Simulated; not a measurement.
## A series of single points on ZrO2

System: ZrO2 (Cmm2, 12 atoms in the cell).
Method: DFT PBE, scalar-relativistic, plane waves, PAW, no spin polarisation.

The 8 runs differ only in the geometry, by a shift of atoms along one path in a fixed cell. The shift s is measured from run 5: O5 moves along the Cartesian direction (1.00, 0.00, 0.00). The structure derives from an entry of the Crystallography Open Database.

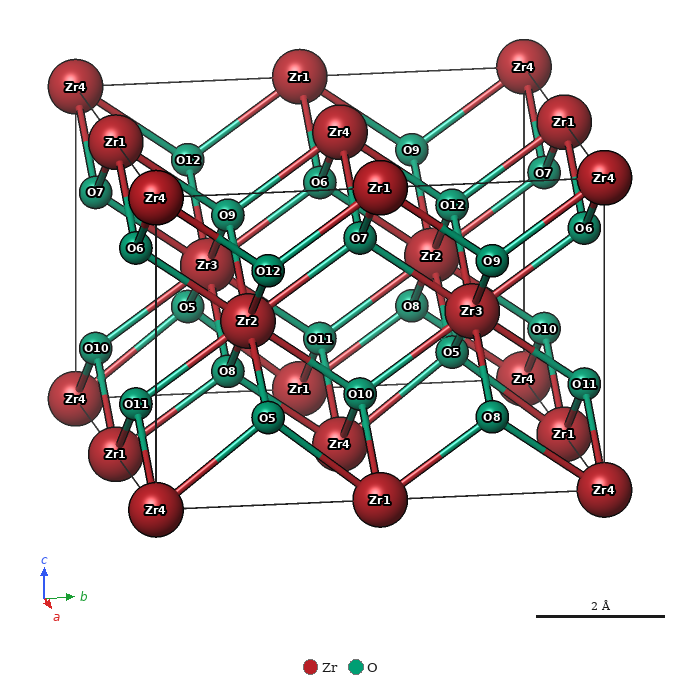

Figure 1. The structure of run 5 (ball-and-stick view of the cell 2 times as large as that of the calculation, set on its symmetry axes, seen slightly off an axis; atoms are numbered from 1 in the order of the input). An atom can appear more than once, as a periodic image.

**Input of run 5**
```yaml
crystal:
  lattice:
    - [5.07, 0.0, 0.0]
    - [0.0, -5.07, 0.0]
    - [0.0, 0.0, -5.07]
  atoms:
    - { symbol: Zr, position: [0.0, 0.5, 0.5] }
    - { symbol: Zr, position: [0.5, 0.0, 0.5] }
    - { symbol: Zr, position: [0.5, 0.5, 0.0] }
    - { symbol: Zr, position: [0.0, 0.0, 0.0] }
    - { symbol: O, position: [0.2795857988, 0.25, 0.25] }
    - { symbol: O, position: [0.75, 0.75, 0.25] }
    - { symbol: O, position: [0.75, 0.25, 0.75] }
    - { symbol: O, position: [0.25, 0.75, 0.75] }
    - { symbol: O, position: [0.75, 0.75, 0.75] }
    - { symbol: O, position: [0.25, 0.25, 0.75] }
    - { symbol: O, position: [0.25, 0.75, 0.25] }
    - { symbol: O, position: [0.75, 0.25, 0.25] }
basis:
  ecutwfc: 420
kpoints:
  mp_grid: { grid: [6, 6, 6] }
hamiltonian:
  xc: pbe
scf:
  occupations: { method: gaussian, width: 0.05 }
output:
  forces: true
  stress: true
  eigenvalues: true
```

Command:
```bash
dft run input.yaml --threads 2 --pin off --max-ram 5120MiB --backend cpu --events-out ev --progress --plain --runs-dir out
```

Lattice vectors (Å) and fractional positions of run 5:
```
   5.070000    0.000000    0.000000
   0.000000   -5.070000    0.000000
   0.000000    0.000000   -5.070000
Zr  0.000000  0.500000  0.500000
Zr  0.500000  0.000000  0.500000
Zr  0.500000  0.500000  0.000000
Zr  0.000000  0.000000  0.000000
O   0.279586  0.250000  0.250000
O   0.750000  0.750000  0.250000
O   0.750000  0.250000  0.750000
O   0.250000  0.750000  0.750000
O   0.750000  0.750000  0.750000
O   0.250000  0.250000  0.750000
O   0.250000  0.750000  0.250000
O   0.750000  0.250000  0.250000
```

Run 4 differs from it as follows:
```diff
-    - { symbol: O, position: [0.2795857988, 0.25, 0.25] }
+    - { symbol: O, position: [0.2736686391, 0.25, 0.25] }
```

**Results, with one run withheld**

```csv
run,shift s of O5 (Å),"free energy per atom, from the lowest run given (meV)",pressure (GPa),gap on the mesh (eV),force along the path (eV/Å)
1,−0.4500,43.43,8.61,3.35,3.694
2,−0.3300,14.28,7.43,3.36,2.157
3,−0.2100,0.00,6.83,3.38,0.709
4,−0.0300,?,?,?,?
5,0.0000,9.35,7.22,3.36,−1.789
6,0.0600,20.14,7.67,3.35,−2.530
7,0.0900,26.94,7.95,3.35,−2.911
8,0.1200,34.69,8.26,3.35,−3.298
```

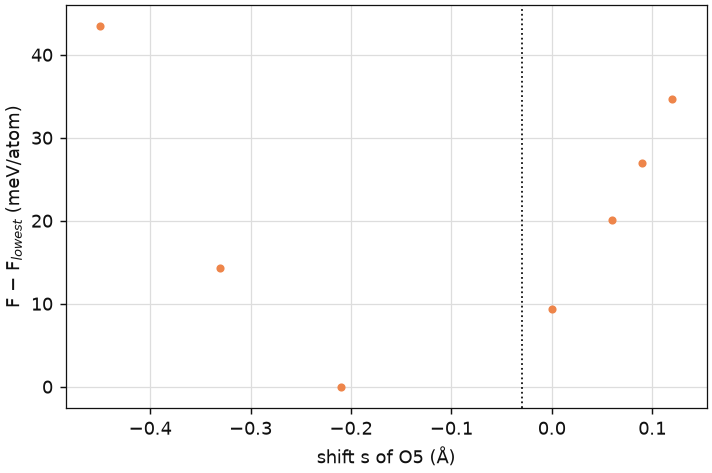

Figure 2. Free energy per atom of the runs given; the dotted line marks run 4.

Estimate the energy of run 4 from the others.

A cubic polynomial in the coordinate, fitted to the 7 runs given, misses them by at most 0.11 meV per atom. With x = s + 0.1029, it reads F = −0.81149 + 47.234 x + 502.08 x² − 2.7262 x³ (meV per atom). At run 4 it gives 5.30 meV per atom, and the run itself gives 5.33. The slope of the fit gives a force −dF/ds of −1.445 eV/Å along the path (summed over the atoms that move), and the printed forces give −1.425 eV/Å. The fit has its minimum at s = −0.1499 Å. The gap on the mesh lies between 3.35 eV (run 1) and 3.38 eV (run 3); run 4 has 3.37 eV. These are gaps of this functional on this mesh, which can miss the band edges; they aren't the measured gap.

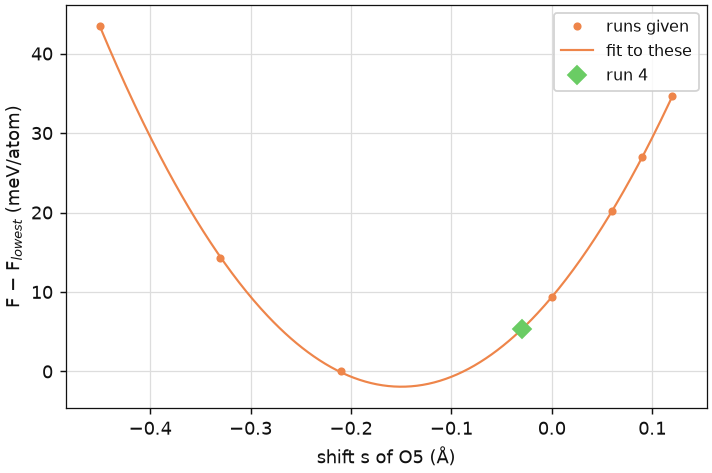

Figure 3. The fit and the withheld run.

**Output, shortened to warnings, some set-up lines, iterations and results (run 4)**
```
Basis set: ecut = 420 eV, 2517 PW (Γ), exchange–correlation on 72×72×72 points (8 copies of the dense FFT grid, shifted against one another)
Symmetry: 4 space group operations
k-points: 52 of 216 (time reversal used)
Initial density: superposition of atomic densities (neutral atoms: chi_scale 0, normalization atom), corrected by the library's trained network
[...]
SCF iter   1: F=—  HF=-21295.123734 eV  |F-HF|=—  |Δ(HF+E_count)|=         —  Δρ=2.26e-3  dr2=4.17e-3  ethr=1.77e-3  ⟨swp⟩=6.1  Hψ=12050  notcnv=0
SCF iter   2: F=—  HF=-21295.122476 eV  |F-HF|=—  |Δ(HF+E_count)|=   1.26e-3  Δρ=9.27e-4  dr2=3.55e-4  ethr=4.35e-6  ⟨swp⟩=2.0  Hψ=6084  notcnv=0  defer=18
SCF iter   3: F=—  HF=-21295.122718 eV  |F-HF|=—  |Δ(HF+E_count)|=   2.41e-4  Δρ=4.77e-4  dr2=8.00e-5  ethr=3.69e-7  ⟨swp⟩=2.0  Hψ=4320  notcnv=0
SCF iter   4: F=—  HF=-21295.122064 eV  |F-HF|=—  |Δ(HF+E_count)|=   6.54e-4  Δρ=2.06e-4  dr2=1.67e-5  ethr=8.34e-8  ⟨swp⟩=2.5  Hψ=5078  notcnv=0
SCF iter   5: F=—  HF=-21295.122098 eV  |F-HF|=—  |Δ(HF+E_count)|=   3.40e-5  Δρ=5.13e-5  dr2=1.66e-6  ethr=1.74e-8  ⟨swp⟩=2.0  Hψ=5291  notcnv=0
SCF iter   6: F=-21295.122100 eV  HF=-21295.122100 eV  |F-HF|=6.59e-8  |Δ(HF+E_count)|=   1.65e-6  Δρ=7.82e-6  dr2=7.98e-8  ethr=1.04e-10  ⟨swp⟩=3.1  Hψ=12588  notcnv=0
SCF 1 converged in 6 iterations: F = -21295.122100 eV  dr2 = 7.98e-8
SCF converged after 6 iterations
Free energy (F): -21295.122100 eV
Harris-Foulkes:  -21295.122100 eV  (|F-HF|=6.59e-8)
Internal energy: -21295.122100 eV  (E = F + TS)
E sigma→0 (E₀):  -21295.122100 eV
Fermi energy:    14.051343 eV
--- Per-component energies (eV) ---
  E_band       = -224.936247
  E_kinetic    = 2756.748351
  E_local      = -4527.561022  (includes V_loc(G=0)·N_el)
  E_nonlocal   = 684.821650
  E_hartree    = 1497.649947
  E_xc         = -1249.723960
  E_vxc        = -1533.925972  (∫ρ·V_xc dr)
  E_paw        = -13075.868265  (= ΣΔE_a)
  E_vpaw       = -600.349538  (= ΣTr[D̂ρ^β])
  E_aug_tail   = 0.020187  (compensation charges beyond the density's cutoff)
  E_ewald      = -7381.208989
  E_smearing   = -0.000000  (= −TS)
  E_closure    = 0.000000  (closes the sum)
  Σ components = -21295.122100   (vs F -21295.122100, Δ=0.00e0)
--- Forces (eV/Å), atoms counted from 1 ---
  atom   1  Zr     0.03377819    -0.02494201    -0.02494201
  atom   2  Zr     0.12689535     0.07513860    -0.07513860
  atom   3  Zr     0.12689535    -0.07513860     0.07513860
  atom   4  Zr     0.03377819     0.02494201     0.02494201
  atom   5  O     -1.42532433    -0.00000000     0.00000000
  atom   6  O      0.04851115     0.00000000     0.00000000
  atom   7  O      0.04851115     0.00000000     0.00000000
  atom   8  O      0.00231573     0.00000000     0.00000000
  atom   9  O      0.31163637     0.00000000    -0.00000000
  atom  10  O     -0.19985737     0.00000000    -0.00000000
  atom  11  O     -0.19985737    -0.00000000    -0.00000000
  atom  12  O      1.09273227     0.00000000    -0.00000000
  max |Σ_I F_I| component: 1.47e-5 eV/Å
--- Stress (GPa, compression-positive) ---
        7.248634      -0.000000      -0.000000
       -0.000000       6.961804      -1.114254
       -0.000000      -1.114254       6.961804
  P = ⅓ Tr σ = 7.0574 GPa (70.574 kbar)
```

Run times: 8 timed runs behind this (PBE single point; inputs of 12 atoms) took 15 to 17 s of wall time each (median 15 s), on 2 threads of Arm Neoverse V2. The hosts were shared, so the times are rough. The program was a development build.
